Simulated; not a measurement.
# Geometry relaxation, with input and output: Ni₂Si (part 1 of 2)

- system: Ni₂Si (P6₃/mmc, 6 atoms in the cell)
- method: DFT r2SCAN, scalar-relativistic, plane waves, PAW, no spin polarisation

The structure derives from an entry of the Crystallography Open Database. It belongs to a series of runs on one base structure; here: biaxial strain in the a-b plane, c and atoms relaxed: +4.0 %. Figures and captions count atoms from 1; the log counts them from 0 in places.

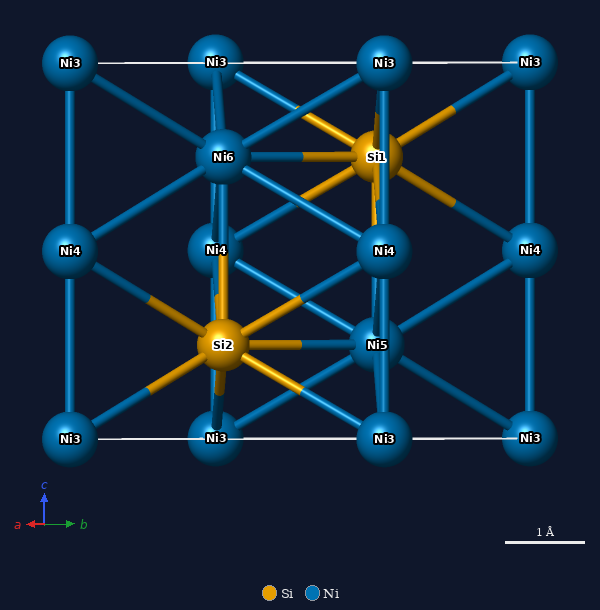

**Figure 1.** The input geometry (ball-and-stick view of the cell of the calculation, seen at an oblique angle; atoms are numbered from 1 in the order of the input). An atom can appear more than once, as a periodic image.

**Input**
```yaml
crystal:
  lattice:
    - [4.0243273234, 0.0, 0.0]
    - [-2.0121636617, 3.4851696952, 0.0]
    - [0.0, 0.0, 4.8085676682]
  atoms:
    - { symbol: Si, position: [0.3333333333, 0.6666666667, 0.75] }
    - { symbol: Si, position: [0.6666666667, 0.3333333333, 0.25] }
    - { symbol: Ni, position: [0.0, 0.0, 0.0] }
    - { symbol: Ni, position: [0.0, 0.0, 0.5] }
    - { symbol: Ni, position: [0.3333333333, 0.6666666667, 0.25] }
    - { symbol: Ni, position: [0.6666666667, 0.3333333333, 0.75] }
basis:
  ecutwfc: 500
kpoints:
  mp_grid: { grid: [12, 12, 8] }
hamiltonian:
  xc: r2scan
scf:
  occupations: { method: gaussian, width: 0.1 }
output:
  forces: true
  stress: true
  eigenvalues: true
  write_density: true
  write_potential: true
  elf: true
  volumetric_format: npy
relax:
  adjacent_minimum: "off"
  f_tol: 0.008
  max_steps: 40
  cell: { stress_tol: 0.015, fix: [a, b, gamma] }
```

Run on 1 thread of Intel Xeon (Sapphire Rapids), 64 GiB of memory available, shared host.

Launched with:
```bash
dft run input.yaml --threads 1 --pin off --max-ram 2560MiB --backend cpu --events-out ev --progress --plain --runs-dir out
```

**Output**
```
Engine: dft, x86_64-unknown-linux-gnu
Pseudopotentials: kind: paw
Pseudopotential: Si, paw, valence charge 4, recommended cutoff 500 eV (meta_gga), Si.paw
Pseudopotential: Ni, paw, valence charge 18, recommended cutoff 500 eV (meta_gga), Ni.paw
Functional definition: r2SCAN
  parameter k0 = 0.174
  parameter k1 = 0.065
  parameter a1 = 4.9479
  exchange = r2scan_x(k0 = k0, k1 = k1, a1 = a1)
  correlation = r2scan_c
Crystal: 6 atoms, lattice volume = 67.442 Å³
Basis set: ecut = 500 eV, 1727 PW (Γ), exchange–correlation on 120×120×144 points (64 copies of the dense FFT grid, shifted against one another)
Bands: 48, of which v1, the nominal top of the filled ones, is band 40 counted from 1 (39 counted from 0)
Symmetry: 24 space group operations
Space group: P63/mmc (ITA 194), of the structure as read, at distance tolerance 4.1e-5 Å
k-points: 95 of 1152
Non-local potential: Si, projectors of the file, l = 0: 2, l = 1: 2, l = 2: 2
Non-local potential: Ni, projectors of the file, l = 0: 3, l = 1: 2, l = 2: 3, l = 3: 1
PAW form: soft (Blöchl's): semilocal exchange-correlation on the pseudo side does not see the compensation charge
PAW frozen core: Si, regenerated for the run's functional (the file was generated under x = pbe(κ = 0.804, μ = 0.2195149727645171), c = pbe(β = 0.06672455060314922))
PAW frozen core: Ni, regenerated for the run's functional (the file was generated under x = pbe(κ = 0.804, μ = 0.2195149727645171), c = pbe(β = 0.06672455060314922))
PAW one-centre angular grid: Si, 302 points (default); XC on 160 Gauss nodes
PAW one-centre angular grid: Ni, 590 points (default); XC on 160 Gauss nodes
Initial density: superposition of atomic densities (neutral atoms: chi_scale 0, normalization atom), corrected by the library's trained network
Initial wavefunctions: pseudopotential atomic-orbital guess
Functional: x = r2scan, c = r2scan; τ floored in thin density (d = 2e-4 eV/Å³)
SCF iter   1: F=—  HF=-24661.691778 eV  |F-HF|=—  |Δ(HF+E_count)|=         —  Δρ=3.23e-2  dr2=5.72e-1  dr2_τ=1.88e-1  ethr=1.77e-3  ⟨swp⟩=5.6  Hψ=16977  notcnv=0  defer=4
preconditioner: auto → Kerker (q_TF=auto, 2.807 Å⁻¹)  [metal: Δε(μ)=0.006 eV  Ē_g=7.416 eV  σ=0.100 eV  W_gap=0.03  n_scr=22 (ndim 8)  ℏωp=31.3 eV  f_vac=0.000  D(μ)=3.26/eV (n_scr^D=22)]
SCF iter   2: F=—  HF=-24661.914378 eV  |F-HF|=—  |Δ(HF+E_count)|=   2.23e-1  Δρ=2.21e-2  dr2=2.05e-1  dr2_τ=3.72e-3  ethr=7.16e-4  ⟨swp⟩=3.0  Hψ=8475  notcnv=0  defer=224
SCF iter   3: F=—  HF=-24661.895821 eV  |F-HF|=—  |Δ(HF+E_count)|=   1.86e-2  Δρ=2.01e-2  dr2=2.16e-1  dr2_τ=6.61e-4  ethr=2.57e-4  ⟨swp⟩=2.4  Hψ=7134  notcnv=0  defer=224
SCF iter   4: F=—  HF=-24661.882074 eV  |F-HF|=—  |Δ(HF+E_count)|=   1.37e-2  Δρ=8.06e-3  dr2=3.88e-2  dr2_τ=1.96e-4  ethr=2.57e-4  ⟨swp⟩=2.0  Hψ=5407  notcnv=0  defer=223
SCF iter   5: F=—  HF=-24661.876234 eV  |F-HF|=—  |Δ(HF+E_count)|=   5.84e-3  Δρ=1.68e-3  dr2=1.98e-3  dr2_τ=4.07e-5  ethr=4.84e-5  ⟨swp⟩=2.1  Hψ=6401  notcnv=0  defer=223
SCF iter   6: F=—  HF=-24661.876498 eV  |F-HF|=—  |Δ(HF+E_count)|=   2.64e-4  Δρ=9.10e-4  dr2=4.22e-4  dr2_τ=4.26e-6  ethr=2.48e-6  ⟨swp⟩=2.0  Hψ=7692  notcnv=0  defer=223
SCF iter   7: F=—  HF=-24661.876477 eV  |F-HF|=—  |Δ(HF+E_count)|=   2.02e-5  Δρ=6.31e-4  dr2=1.76e-4  dr2_τ=1.53e-6  ethr=5.28e-7  ⟨swp⟩=3.0  Hψ=7001  notcnv=0  defer=223
SCF iter   8: F=—  HF=-24661.876466 eV  |F-HF|=—  |Δ(HF+E_count)|=   1.18e-5  Δρ=1.01e-4  dr2=3.50e-6  dr2_τ=5.77e-8  ethr=2.20e-7  ⟨swp⟩=2.0  Hψ=6504  notcnv=0  defer=223
SCF iter   9: F=—  HF=-24661.876468 eV  |F-HF|=—  |Δ(HF+E_count)|=   2.47e-6  Δρ=4.79e-5  dr2=9.16e-7  dr2_τ=7.50e-9  ethr=4.37e-9  ⟨swp⟩=2.4  Hψ=6589  notcnv=0  defer=223
SCF iter  10: F=—  HF=-24661.876468 eV  |F-HF|=—  |Δ(HF+E_count)|=   2.10e-8  Δρ=1.63e-5  dr2=1.33e-7  dr2_τ=4.26e-10  ethr=1.14e-9  ⟨swp⟩=2.3  Hψ=7552  notcnv=0  defer=223
SCF iter  11: F=-24661.876468 eV  HF=-24661.876468 eV  |F-HF|=9.19e-8  |Δ(HF+E_count)|=   4.04e-9  Δρ=1.36e-5  dr2=9.72e-8  dr2_τ=3.38e-10  ethr=1.25e-10  ⟨swp⟩=13.6  Hψ=33550  notcnv=0
SCF 1 converged in 11 iterations: F = -24661.876468 eV  dr2 = 9.72e-8
  greatest PAW one-centre occupation: 1.001 electrons in one spin orbital (limit 2), on the Ni atom at site 3 (counted from 0), in its partial waves of l = 1
relax step   1: F+E_penalty+E_count = -24661.87646793 eV  Δ(F+E_penalty+E_count) = +0.000e0 eV  max|allowed force component| = 1.434e-16 eV/Å  Δτ_max = 0.0000 Å  P = -11.242 GPa  Ω = 67.442 Å³  fix = [a, b, gamma]  reactions: a -17.328, b -17.328 GPa  (11 SCF iters, dr2 threshold 1.00e-7 eV, accepted)
Crystal: 6 atoms, lattice volume = 67.515 Å³
Initial density: handed on by an earlier stage of this run
Initial wavefunctions: those handed on with the density
iter 1 solved again at ethr=2.95e-8 eV; its pass at ethr=3.10e-3 eV (dr2=2.36e-5 eV) is discarded
SCF iter   1: F=—  HF=-24661.876634 eV  |F-HF|=—  |Δ(HF+E_count)|=         —  Δρ=2.33e-4  dr2=2.02e-5  dr2_τ=7.92e-5  ethr=2.95e-8  ⟨swp⟩=2.9  Hψ=19707  notcnv=0
preconditioner: auto → Kerker (q_TF=auto, 2.807 Å⁻¹)  [metal: Δε(μ)=0.021 eV  Ē_g=7.292 eV  σ=0.100 eV  W_gap=0.12  n_scr=22 (ndim 8)  ℏωp=31.3 eV  f_vac=0.001  D(μ)=3.43/eV (n_scr^D=22)]
SCF iter   2: F=—  HF=-24661.876737 eV  |F-HF|=—  |Δ(HF+E_count)|=   1.03e-4  Δρ=2.03e-4  dr2=1.90e-5  dr2_τ=2.01e-7  ethr=2.53e-8  ⟨swp⟩=2.0  Hψ=8356  notcnv=0
SCF iter   3: F=—  HF=-24661.876735 eV  |F-HF|=—  |Δ(HF+E_count)|=   1.73e-6  Δρ=1.28e-4  dr2=7.30e-6  dr2_τ=6.77e-8  ethr=2.37e-8  ⟨swp⟩=2.0  Hψ=6092  notcnv=0
SCF iter   4: F=—  HF=-24661.876735 eV  |F-HF|=—  |Δ(HF+E_count)|=   1.68e-7  Δρ=1.20e-4  dr2=7.06e-6  dr2_τ=3.07e-8  ethr=9.13e-9  ⟨swp⟩=2.0  Hψ=5907  notcnv=0
SCF iter   5: F=—  HF=-24661.876735 eV  |F-HF|=—  |Δ(HF+E_count)|=   5.50e-7  Δρ=4.86e-5  dr2=1.13e-6  dr2_τ=7.09e-9  ethr=8.83e-9  ⟨swp⟩=1.0  Hψ=4560  notcnv=0
SCF iter   6: F=-24661.876735 eV  HF=-24661.876735 eV  |F-HF|=5.05e-8  |Δ(HF+E_count)|=   1.07e-7  Δρ=1.56e-5  dr2=1.06e-7  dr2_τ=1.17e-9  ethr=7.50e-10  ⟨swp⟩=9.6  Hψ=34560  notcnv=0
SCF 2 converged in 6 iterations: F = -24661.876735 eV  dr2 = 1.06e-7
  greatest PAW one-centre occupation: 1.001 electrons in one spin orbital (limit 2), on the Ni atom at site 2 (counted from 0), in its partial waves of l = 1
relax step   2: F+E_penalty+E_count = -24661.87673456 eV  Δ(F+E_penalty+E_count) = -2.666e-4 eV  max|allowed force component| = 3.315e-17 eV/Å  Δτ_max = 0.0000 Å  P = -11.441 GPa  Ω = 67.515 Å³  energy of the carried Pulay correction = -5.684e-5 eV  fix = [a, b, gamma]  reactions: a -17.409, b -17.409 GPa  (6 SCF iters, dr2 threshold 6.00e-7 eV, accepted)
Crystal: 6 atoms, lattice volume = 67.598 Å³
iter 1 solved again at ethr=4.32e-8 eV; its pass at ethr=3.10e-3 eV (dr2=3.46e-5 eV) is discarded
SCF iter   1: F=—  HF=-24661.876672 eV  |F-HF|=—  |Δ(HF+E_count)|=         —  Δρ=2.81e-4  dr2=2.98e-5  dr2_τ=1.01e-4  ethr=4.32e-8  ⟨swp⟩=2.8  Hψ=19290  notcnv=0
preconditioner: auto → Kerker (q_TF=auto, 2.806 Å⁻¹)  [metal: Δε(μ)=0.022 eV  Ē_g=7.284 eV  σ=0.100 eV  W_gap=0.12  n_scr=22 (ndim 8)  ℏωp=31.3 eV  f_vac=0.001  D(μ)=3.44/eV (n_scr^D=22)]
SCF iter   2: F=—  HF=-24661.876801 eV  |F-HF|=—  |Δ(HF+E_count)|=   1.29e-4  Δρ=2.53e-4  dr2=3.04e-5  dr2_τ=3.01e-7  ethr=3.72e-8  ⟨swp⟩=2.0  Hψ=8355  notcnv=0
SCF iter   3: F=—  HF=-24661.876798 eV  |F-HF|=—  |Δ(HF+E_count)|=   2.69e-6  Δρ=1.61e-4  dr2=1.18e-5  dr2_τ=1.02e-7  ethr=3.72e-8  ⟨swp⟩=2.0  Hψ=6032  notcnv=0
SCF iter   4: F=—  HF=-24661.876798 eV  |F-HF|=—  |Δ(HF+E_count)|=   1.34e-7  Δρ=1.39e-4  dr2=9.46e-6  dr2_τ=4.41e-8  ethr=1.47e-8  ⟨swp⟩=2.0  Hψ=5832  notcnv=0
SCF iter   5: F=—  HF=-24661.876798 eV  |F-HF|=—  |Δ(HF+E_count)|=   7.51e-7  Δρ=5.88e-5  dr2=1.64e-6  dr2_τ=1.00e-8  ethr=1.18e-8  ⟨swp⟩=1.0  Hψ=4560  notcnv=0
SCF iter   6: F=-24661.876797 eV  HF=-24661.876798 eV  |F-HF|=7.51e-8  |Δ(HF+E_count)|=   1.59e-7  Δρ=1.86e-5  dr2=1.51e-7  dr2_τ=1.72e-9  ethr=7.50e-10  ⟨swp⟩=7.6  Hψ=32466  notcnv=0
SCF 3 converged in 6 iterations: F = -24661.876797 eV  dr2 = 1.51e-7
relax step   3: F+E_penalty+E_count = -24661.87679743 eV  Δ(F+E_penalty+E_count) = -6.287e-5 eV  max|allowed force component| = 1.149e-16 eV/Å  Δτ_max = 0.0000 Å  P = -11.666 GPa  Ω = 67.598 Å³  energy of the carried Pulay correction = -1.212e-4 eV  fix = [a, b, gamma]  reactions: a -17.501, b -17.501 GPa  (6 SCF iters, dr2 threshold 6.00e-7 eV, accepted)
Initial wavefunctions: pseudopotential atomic-orbital guess (no wavefunctions were taken with the density)
iter 1 solved again at ethr=2.16e-7 eV; its pass at ethr=3.10e-3 eV (dr2=1.73e-4 eV) is discarded
SCF iter   1: F=—  HF=-24661.876899 eV  |F-HF|=—  |Δ(HF+E_count)|=         —  Δρ=9.50e-5  dr2=3.45e-7  dr2_τ=2.57e-8  ethr=2.16e-7  ⟨swp⟩=3.4  Hψ=28409  notcnv=0
preconditioner: auto → Kerker (q_TF=auto, 2.806 Å⁻¹)  [metal: Δε(μ)=0.022 eV  Ē_g=7.284 eV  σ=0.100 eV  W_gap=0.13  n_scr=22 (ndim 8)  ℏωp=31.3 eV  f_vac=0.001  D(μ)=3.44/eV (n_scr^D=22)]
SCF iter   2: F=—  HF=-24661.876916 eV  |F-HF|=—  |Δ(HF+E_count)|=   1.69e-5  Δρ=4.99e-5  dr2=1.75e-7  dr2_τ=2.57e-7  ethr=4.32e-10  ⟨swp⟩=2.8  Hψ=8621  notcnv=0
SCF iter   3: F=—  HF=-24661.876922 eV  |F-HF|=—  |Δ(HF+E_count)|=   5.67e-6  Δρ=4.90e-5  dr2=1.04e-6  dr2_τ=4.78e-8  ethr=2.19e-10  ⟨swp⟩=2.0  Hψ=7975  notcnv=0  recentre
SCF iter   4: F=—  HF=-24661.876923 eV  |F-HF|=—  |Δ(HF+E_count)|=   1.10e-6  Δρ=1.11e-5  dr2=5.12e-8  dr2_τ=1.13e-9  ethr=2.19e-10  ⟨swp⟩=2.0  Hψ=6494  notcnv=0
SCF iter   5: F=—  HF=-24661.876923 eV  |F-HF|=—  |Δ(HF+E_count)|=   5.38e-8  Δρ=5.46e-6  dr2=4.60e-9  dr2_τ=2.74e-9  ethr=6.40e-11  ⟨swp⟩=2.1  Hψ=5789  notcnv=0
SCF iter   6: F=—  HF=-24661.876923 eV  |F-HF|=—  |Δ(HF+E_count)|=   6.69e-8  Δρ=2.47e-6  dr2=2.38e-9  dr2_τ=1.85e-10  ethr=5.75e-12  ⟨swp⟩=2.0  Hψ=7169  notcnv=0
SCF iter   7: F=—  HF=-24661.876923 eV  |F-HF|=—  |Δ(HF+E_count)|=   3.73e-9  Δρ=6.61e-7  dr2=1.50e-10  dr2_τ=8.75e-12  ethr=2.97e-12  ⟨swp⟩=2.0  Hψ=6282  notcnv=0
SCF iter   8: F=-24661.876923 eV  HF=-24661.876923 eV  |F-HF|=7.28e-12  |Δ(HF+E_count)|=  2.26e-10  Δρ=1.06e-7  dr2=4.03e-12  dr2_τ=4.63e-13  ethr=1.00e-12  ⟨swp⟩=5.4  Hψ=24920  notcnv=0
SCF 4 converged in 8 iterations: F = -24661.876923 eV  dr2 = 4.03e-12
relax step   4: F+E_penalty+E_count = -24661.87692277 eV  Δ(F+E_penalty+E_count) = -1.253e-4 eV  max|allowed force component| = 1.095e-16 eV/Å  Δτ_max = 0.0000 Å  P = -11.665 GPa  Ω = 67.598 Å³  fix = [a, b, gamma]  reactions: a -17.500, b -17.500 GPa  stress off target by 5.00e-3 GPa on what of the cell is left free  SCF on the basis re-selected at this cell (its energy is not comparable with the rows above)  (8 SCF iters)
```

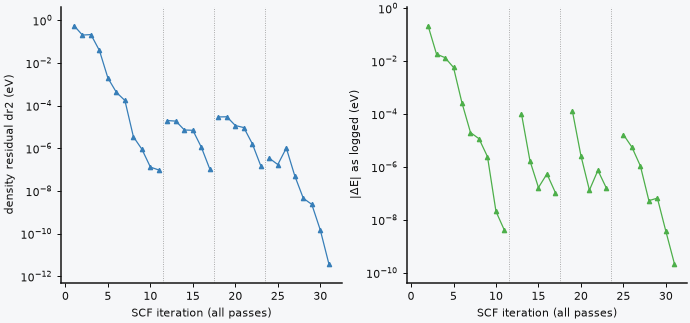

**Figure 2.** Convergence of the self-consistent field: density residual dr2 and size of the energy change against the SCF iteration. The dotted lines part the SCF passes of the relaxation: geometry steps, rejected trials and re-solves on a re-selected basis. The passes take 11, 6, 6 and 8 iterations.

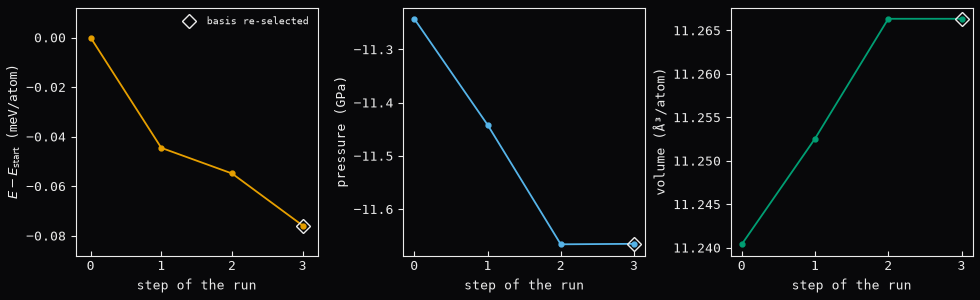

**Figure 3.** Progress of the relaxation, step by step (the first geometry is step 0 here and step 1 in the log). The energy falls by 0.1 meV per atom in 2 geometry steps. All forces vanish by symmetry, so only the cell relaxes. The pressure goes from −11.24 to −11.67 GPa. No atom moves by more than 0.005 Å relative to the cell. A last SCF at the same geometry on a re-selected plane-wave basis shifts the energy by next to nothing (0.0 meV per atom).

Timing: the r2SCAN cell relaxation behind this (6 atoms in its input) took 2.2 min of wall time on one thread of Intel Xeon Platinum 8488C (Sapphire Rapids). The machine was shared, and the program was a development build.
